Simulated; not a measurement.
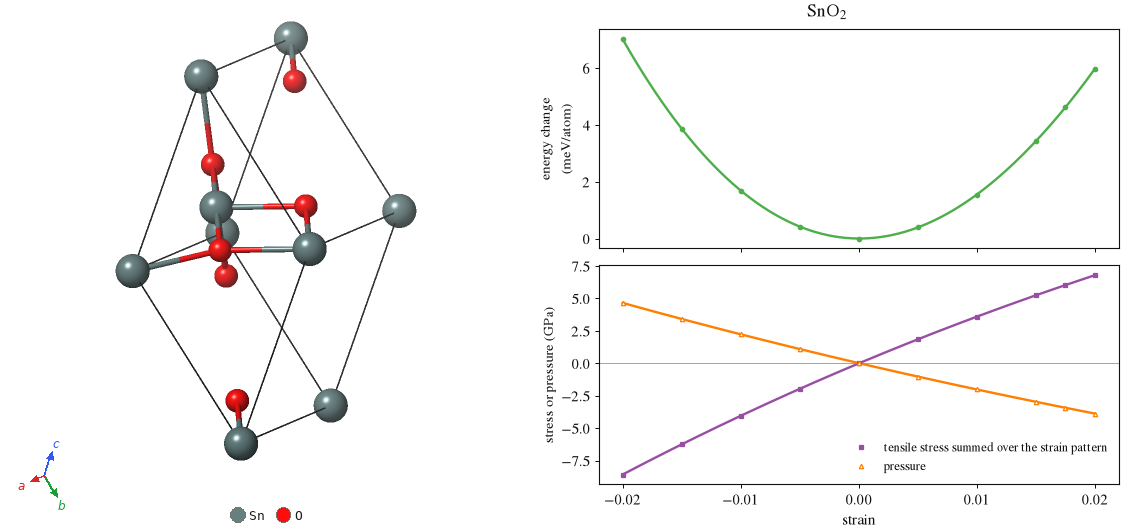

Method: homogeneous strain of a crystal along one Voigt pattern with engineering shear, fractional coordinates fixed, by plane-wave density functional theory with PAW datasets, free energies less that of the undisturbed cell, pressure positive in compression; scalar-relativistic. Level: r2SCAN, no spin polarisation.

- wave cutoff: 500 eV
- k mesh: 10×10×10
- occupations: Gaussian
- smearing width: 0.05 eV
- k shift: (0, 0, 0) (mesh steps)
- start: relaxed
- strain pattern: (0, 0, 1, 0, 0, 0) (xx yy zz yz xz xy with engineering shear)

The given structure:
```yaml
crystal:
  lattice:
    - [-1.99954, 1.99954, 5.10209]
    - [1.99954, -1.99954, 5.10209]
    - [1.99954, 1.99954, -5.10209]
  atoms:
    - { symbol: Sn, position: [0.75000, 0.25000, 0.50000] }
    - { symbol: Sn, position: [0.00000, 0.00000, 0.00000] }
    - { symbol: O, position: [0.79637, 0.79637, 0.00000] }
    - { symbol: O, position: [0.95363, 0.45363, 0.50000] }
    - { symbol: O, position: [0.20363, 0.20363, 0.00000] }
    - { symbol: O, position: [0.54637, 0.04637, 0.50000] }
```

Caption: Energy change, tensile stress summed over the strain pattern and pressure against strain for SnO₂, space group I4_1/amd (No. 141). The cell is drawn beside the plot.

The energy rises on both sides of the starting structure, which is therefore the lowest of these points. The energy change is 7.02 meV/atom at strain −0.0200 and 5.98 meV/atom at 0.0200; the lowest computed point is at strain 0.0000 (0.00 meV/atom), in a single well. The tensile stress summed over the strain pattern rises from −8.6 GPa at strain −0.0200 to 6.8 GPa at 0.0200, and changes sign near 0.0000. The pressure falls from 4.652 GPa at strain −0.0200 to −3.882 GPa at 0.0200, and changes sign near 0.0000. The slope of stress against strain at the start, which at zero pressure is the clamped-ion constant C33, is 382 GPa.

Run times: 10 of the runs behind this (r2SCAN single point; inputs of 6 atoms) needed 15 to 25 s of wall time each (median 25 s), on 1 to 2 threads of Arm Neoverse V2 or Intel Xeon at 2.7 GHz. Launch command of the longest: `dft run input.yaml --threads 1 --pin off --max-ram 2560MiB --backend cpu --events-out ev --progress --plain --runs-dir out`. The hosts were shared, so the times are rough. The program was a development build.
